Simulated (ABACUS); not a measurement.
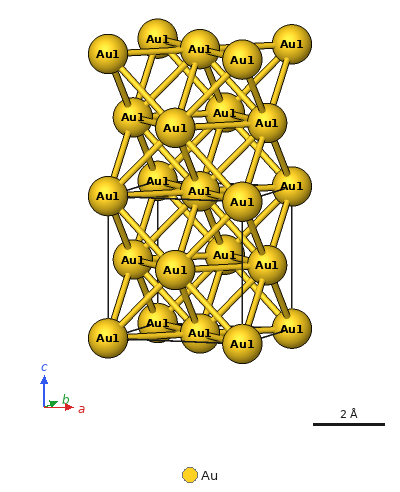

Fig. 1: The starting structure (ball-and-stick view of the cell 4 times as large as that of the calculation, set on its symmetry axes, repeated 1 × 1 × 2, seen slightly off an axis; atoms are numbered from 1 in the order of the input). Near neighbours in the crystal (not all of them lie inside the picture): Au has 12 Au at 2.88 Å.

## Geometry relaxation, with input and output: Au (part 1 of 3)

System: Au (Fm-3m, 1 atom in the cell).
Method: Kohn-Sham DFT of a periodic cell, HCTH407, SPMS ONCV 1.0 PBE, no spin polarisation (ABACUS 3.10.1).

The structure derives from an entry of the Crystallography Open Database.

### Input file
```
INPUT_PARAMETERS
suffix              Au
calculation         cell-relax
basis_type          pw
pseudo_dir          ./
latname             fcc
symmetry            1
dft_functional      GGA_XC_HCTH_407
ecutwfc             76
pseudo_rcut         10
nspin               1
nbands              14
ks_solver           dav
smearing_method     fd
smearing_sigma      0.00367493
scf_thr             1e-08
scf_nmax            100
mixing_type         broyden
mixing_beta         0.7
cal_force           1
cal_stress          1
relax_nmax          60
force_thr_ev        0.01
relax_method        cg
out_stru            1
stress_thr          0.5
kpar                4
```

### File STRU
```
ATOMIC_SPECIES
Au 196.9666 79_Au_19_2.4_2.5_pbe_n_v1.0.upf

LATTICE_CONSTANT
7.6911853272

ATOMIC_POSITIONS
Direct

Au
0.0
1
0.0000000000 0.0000000000 0.0000000000 1 1 1
```

### File KPT
```
K_POINTS
0
Gamma
9 9 9 0 0 0
```

Run as:
```bash
OMP_NUM_THREADS=1 mpirun -np 4 abacus > log
```

### Output
```
ABACUS v3.10.1

               Atomic-orbital Based Ab-initio Computation at UStc

 ------------------------------------------------------------------------------------

 READING GENERAL INFORMATION
                           global_out_dir = OUT.Au/
                           global_in_card = INPUT
                               pseudo_dir = ./
                              orbital_dir =
                                    DSIZE = 4
                                    GSIZE = 1

 READING UNITCELL INFORMATION
                                    ntype = 1
                  lattice constant (Bohr) = 7.69119
              lattice constant (Angstrom) = 4.07

 READING ATOM TYPE 1
                               atom label = Au
                      L=0, number of zeta = 1
                      L=1, number of zeta = 1
                      L=2, number of zeta = 1
             number of atom for this type = 1

                        TOTAL ATOM NUMBER = 1
DIRECT COORDINATES
    atom                   x                   y                   z     mag                  vx                  vy                  vz
taud_Au1            0.0000000000        0.0000000000        0.0000000000  0.0000        0.0000000000        0.0000000000        0.0000000000

                          Volume (Bohr^3) = 113.742
                             Volume (A^3) = 16.8548

 Lattice vectors: (Cartesian coordinate: in unit of a_0)
                 -0.5                  +0                +0.5
                   +0                +0.5                +0.5
                 -0.5                +0.5                  +0
 Reciprocal vectors: (Cartesian coordinate: in unit of 2 pi/a_0)
                   -1                  -1                  +1
                   +1                  +1                  +1
                   -1                  +1                  -1
 The esolver type has been set to : ksdft_pw

                PAO radial cut off (Bohr) = 10

 Read in pseudopotential file is 79_Au_19_2.4_2.5_pbe_n_v1.0.upf
                     pseudopotential type = NC
          exchange-correlation functional = PBE
                 nonlocal core correction = 1
                        valence electrons = 19
                                     lmax = 3
                           number of zeta = 4
                     number of projectors = 7
                           L of projector = 0
                           L of projector = 0
                           L of projector = 1
                           L of projector = 1
                           L of projector = 2
                           L of projector = 2
                           L of projector = 3
 XC functional updated to : GGA_XC_HCTH_407
          exchange-correlation functional = GGA_XC_HCTH_407
     initial pseudo atomic orbital number = 10

 SETUP THE ELECTRONS NUMBER
            electron number of element Au = 19
      total electron number of element Au = 19
            AUTOSET number of electrons:  = 19
                           occupied bands = 10
                                   NBANDS = 14
                                   NLOCAL = 9

%%%%%%%%%%%%%%%%%%%%%%%%%%%%%%%%%%%%%%%%%%%%%%%%%%%%%%%%%%%%%%%%%%%%%%%%%%%%%%%%%%%%%%%%%%%%%%%%%%%%%%%%%%
 Warning: the number of valence electrons in pseudopotential > 11 for Au: [Xe] 4f14 5d10 6s1
 Pseudopotentials with additional electrons can yield (more) accurate outcomes, but may be less efficient.
 If you're confident that your chosen pseudopotential is appropriate, you can safely ignore this warning.
%%%%%%%%%%%%%%%%%%%%%%%%%%%%%%%%%%%%%%%%%%%%%%%%%%%%%%%%%%%%%%%%%%%%%%%%%%%%%%%%%%%%%%%%%%%%%%%%%%%%%%%%%%

 SETUP THE PLANE WAVE BASIS
 energy cutoff for charge/potential (unit:Ry) = 304
            fft grid for charge/potential = [ 32, 32, 32 ]
                        fft grid division = [ 1, 1, 1 ]
        big fft grid for charge/potential = [ 32, 32, 32 ]
                                     nbxx = 32768
                                     nrxx = 32768

 SETUP PLANE WAVES FOR CHARGE/POTENTIAL
                    number of plane waves = 10081
                         number of sticks = 613

 PARALLEL PW FOR CHARGE/POTENTIAL
     PROC   COLUMNS(POT)             PW
        1            613          10081
 --------------- sum -------------------
        1            613          10081
                            number of |g| = 153
                                  max |g| = 452
                                  min |g| = 0

----------- Double Check Mixing Parameters Begin ------------
mixing_type: broyden
mixing_beta: 0.7
mixing_gg0: 1
mixing_gg0_min: 0.1
mixing_ndim: 8
----------- Double Check Mixing Parameters End ------------

 LATTICE VECTORS: (CARTESIAN COORDINATE: IN UNIT OF A0)
                 -0.5                  +0                +0.5
                   +0                +0.5                +0.5
                 -0.5                +0.5                  +0
                       right hand lattice = 1
                                   NORM_A = 0.707107
                                   NORM_B = 0.707107
                                   NORM_C = 0.707107
                           ALPHA (DEGREE) = 60
                           BETA  (DEGREE) = 60
                           GAMMA (DEGREE) = 60

 The lattice vectors have been changed (STRU_SIMPLE.cif)

(for optimal symmetric configuration:)
                             BRAVAIS TYPE = 3
                     BRAVAIS LATTICE NAME = 03. Cubic F (face-centered)
                                    ibrav = 3
                                    IBRAV = 3
                                  BRAVAIS = FACE CENTERED CUBIC
                       LATTICE CONSTANT A = 1
Original cell was already a primitive cell.
                        ROTATION MATRICES = 48
              PURE POINT GROUP OPERATIONS = 48
                   SPACE GROUP OPERATIONS = 48
                              POINT GROUP = O_h
               POINT GROUP IN SPACE GROUP = O_h

 SETUP K-POINTS
                                    nspin = 1
                   Input type of k points = Monkhorst-Pack(Gamma)
                                   nkstot = 729
                       right hand lattice = 1
(for reciprocal lattice: )
                             BRAVAIS TYPE = 2
                     BRAVAIS LATTICE NAME = 02. Cubic I (body-centered)
                                    ibrav = 2
                       right hand lattice = 1
(for k-lattice: )
                             BRAVAIS TYPE = 2
                     BRAVAIS LATTICE NAME = 02. Cubic I (body-centered)
                                    ibrav = 2
                       right hand lattice = 1
                        ROTATION MATRICES = 48
                               nkstot_ibz = 35
K-POINTS REDUCTION ACCORDING TO SYMMETRY
     IBZ    DIRECT_X    DIRECT_Y    DIRECT_Z  WEIGHT  ibz2bz
       1  0.00000000  0.00000000  0.00000000  0.0014       0
       2  0.11111111  0.11111111  0.11111111  0.0110       1
       3  0.22222222  0.22222222  0.22222222  0.0110       2
       4  0.33333333  0.33333333  0.33333333  0.0110       3
       5  0.44444444  0.44444444  0.44444444  0.0110       4
       6  0.11111111  0.11111111  0.00000000  0.0082      10
       7  0.22222222  0.22222222  0.11111111  0.0329      11
       8  0.33333333  0.33333333  0.22222222  0.0329      12
       9  0.44444444  0.44444444  0.33333333  0.0329      13
      10 -0.44444444  0.44444444  0.44444444  0.0329      14
      11  0.44444444  0.33333333  0.33333333  0.0329      15
      12  0.22222222  0.22222222  0.33333333  0.0329      16
      13  0.22222222  0.11111111  0.11111111  0.0165      17
      14  0.22222222  0.22222222  0.00000000  0.0082      20
      15  0.33333333  0.11111111  0.33333333  0.0329      21
      16  0.44444444  0.44444444  0.22222222  0.0329      22
      17 -0.33333333  0.44444444  0.44444444  0.0329      23
      18 -0.44444444  0.33333333  0.33333333  0.0329      24
      19  0.44444444  0.22222222  0.22222222  0.0165      25
      20  0.33333333  0.33333333  0.00000000  0.0082      30
      21  0.44444444  0.44444444  0.11111111  0.0329      31
      22 -0.22222222  0.44444444  0.44444444  0.0329      32
      23 -0.33333333  0.33333333  0.33333333  0.0165      33
      24  0.44444444  0.44444444  0.00000000  0.0082      40
      25 -0.11111111  0.44444444  0.44444444  0.0165      41
      26  0.33333333  0.11111111  0.22222222  0.0329     102
      27  0.44444444  0.33333333  0.22222222  0.0658     103
      28 -0.44444444  0.44444444  0.33333333  0.0658     104
      29  0.44444444  0.33333333  0.11111111  0.0329     112
      30 -0.44444444  0.44444444  0.22222222  0.0658     113
[... 5 further k points ...]

                               nkstot now = 35
[... K-POINTS DIRECT COORDINATES: 35 rows ...]

           k-point number in this process = 9
       minimum distributed K point number = 8
[... stars of the k points ...]

[... K-POINTS CARTESIAN COORDINATES: 9 rows ...]

[... K-POINTS DIRECT COORDINATES: 9 rows ...]

 SETUP PLANE WAVES FOR WAVE FUNCTIONS
     energy cutoff for wavefunc (unit:Ry) = 76
              fft grid for wave functions = [ 32, 32, 32 ]
                    number of plane waves = 1471
                         number of sticks = 169

 PARALLEL PW FOR WAVE FUNCTIONS
     PROC   COLUMNS(POT)             PW
        1            169           1471
 --------------- sum -------------------
        1            169           1471

 SETUP NONLOCAL PSEUDOPOTENTIALS IN PLANE WAVE BASIS
 Au non-local projectors:
 projector 1 L=0
 projector 2 L=0
 projector 3 L=1
 projector 4 L=1
 projector 5 L=2
 projector 6 L=2
 projector 7 L=3
      TOTAL NUMBER OF NONLOCAL PROJECTORS = 25

 Init Non-Local PseudoPotential table :
 Init Non-Local-Pseudopotential done.

                                     npwx = 1290

 Make real space PAO into reciprocal space.
       max mesh points in Pseudopotential = 1001
     dq(describe PAO in reciprocal space) = 0.01
                                    max q = 1751

 number of pseudo atomic orbitals for Au is 4
WARNING: norm of atomic wavefunction # 4 of atomic type Au is 0.999951, renormalized

 -------------------------------------------
 STEP OF RELAXATION : 1
 -------------------------------------------
                                 init_chg = atomic

 PW ALGORITHM --------------- ION=   1  ELEC=   1--------------------------------
 Notice: Threshold on eigenvalues was too large.
 hsover_error=0.19 > DRHO=0.00954262
 Origin diag ethr = 0.01
 New diag ethr = 5.02243e-05

 Density error is 0.00961679101362
                          Error Threshold = 5.02243164795e-05
----------------------------------------------------------
     Energy           Rydberg                 eV
----------------------------------------------------------
 E_KohnSham     -288.7645748998      -3928.8435991850
 E_Harris       -289.5336085869      -3939.3068392837
 E_Fermi        1.5881801857         21.6082999758
----------------------------------------------------------

 PW ALGORITHM --------------- ION=   1  ELEC=   2--------------------------------

 Density error is 0.000596282725352
                          Error Threshold = 5.06146895453e-05
----------------------------------------------------------
     Energy           Rydberg                 eV
----------------------------------------------------------
 E_KohnSham     -288.7657095347      -3928.8590366855
 E_Harris       -288.6752491496      -3927.6282600046
 E_Fermi        1.5755829031         21.4369051541
----------------------------------------------------------

 PW ALGORITHM --------------- ION=   1  ELEC=   3--------------------------------

 Density error is 0.000125289568253
                          Error Threshold = 3.13833013343e-06
----------------------------------------------------------
     Energy           Rydberg                 eV
----------------------------------------------------------
 E_KohnSham     -288.7658791126      -3928.8613439105
 E_Harris       -288.8734587727      -3930.3250402773
 E_Fermi        1.5735008040         21.4085767419
----------------------------------------------------------

 PW ALGORITHM --------------- ION=   1  ELEC=   4--------------------------------

 Density error is 2.19020292005e-06
                          Error Threshold = 6.59418780278e-07
----------------------------------------------------------
     Energy           Rydberg                 eV
----------------------------------------------------------
 E_KohnSham     -288.7659085304      -3928.8617441608
 E_Harris       -288.7682511843      -3928.8936176018
 E_Fermi        1.5717173824         21.3843120469
----------------------------------------------------------

 PW ALGORITHM --------------- ION=   1  ELEC=   5--------------------------------

 Density error is 5.54843815514e-08
                          Error Threshold = 1.15273837897e-08
----------------------------------------------------------
     Energy           Rydberg                 eV
----------------------------------------------------------
 E_KohnSham     -288.7659111700      -3928.8617800735
 E_Harris       -288.7671710948      -3928.8789222304
 E_Fermi        1.5712980884         21.3786072589
----------------------------------------------------------

 PW ALGORITHM --------------- ION=   1  ELEC=   6--------------------------------

 Density error is 4.14813441419e-09
                          Error Threshold = 2.92023060797e-10
----------------------------------------------------------
     Energy           Rydberg                 eV
----------------------------------------------------------
 E_KohnSham     -288.7659113581      -3928.8617826334
 E_KS(sigma->0) -288.7658936890      -3928.8615422323
 E_Harris       -288.7654362921      -3928.8553190289
 E_band         -14.7178344328       -200.2464105069
 E_one_elec     -72.7918979230       -990.3845799867
 E_Hartree      48.0536155087        653.8029804189
 E_xc           -48.8286173303       -664.3474211542
 E_Ewald        -215.1989762752      -2927.9322811093
 E_entropy(-TS) -0.0000353383        -0.0004808021
 E_descf        0.0000000000         0.0000000000
 E_exx          0.0000000000         0.0000000000
 E_Fermi        1.5712426141         21.3778524925
----------------------------------------------------------

 charge density convergence is achieved
 final etot is -3928.8617826 eV
 EFERMI = 21.377852493 eV

 STATE ENERGY(eV) AND OCCUPATIONS    NSPIN == 1
[... levels at 9 further k points ...]

------------------------------------------------------------------------------------------
 TOTAL-FORCE (eV/Angstrom)
------------------------------------------------------------------------------------------
                       Au1         0.0000000000         0.0000000000         0.0000000000
------------------------------------------------------------------------------------------

----------------------------------------------------------------
 TOTAL-STRESS (KBAR)
----------------------------------------------------------------
       108.4558912081         0.0000000000         0.0000000000
         0.0000000000       108.4558912081         0.0000000000
         0.0000000000         0.0000000000       108.4558912081
----------------------------------------------------------------
 TOTAL-PRESSURE: 108.455891 KBAR

 Largest gradient in force is 0.000000 eV/A.
 Threshold is 0.010000 eV/A.

 Largest gradient in stress is 108.455891 kbar.
 Threshold is 0.500000 kbar.

 Relaxation is not converged yet!
DIRECT COORDINATES
    atom                   x                   y                   z     mag                  vx                  vy                  vz
taud_Au1            0.0000000000        0.0000000000        0.0000000000  0.0000        0.0000000000        0.0000000000        0.0000000000

                          Volume (Bohr^3) = 134.339337
                             Volume (A^3) = 19.907012

 Lattice vectors: (Cartesian coordinate: in unit of a_0)
            -0.528524           +0.000000           +0.528524
            +0.000000           +0.528524           +0.528524
            -0.528524           +0.528524           +0.000000
 Reciprocal vectors: (Cartesian coordinate: in unit of 2 pi/a_0)
            -0.946031           -0.946031           +0.946031
            +0.946031           +0.946031           +0.946031
            -0.946031           +0.946031           -0.946031

 -------------------------------------------
 STEP OF RELAXATION : 2
 -------------------------------------------

[... set-up of the moved cell ...]
```
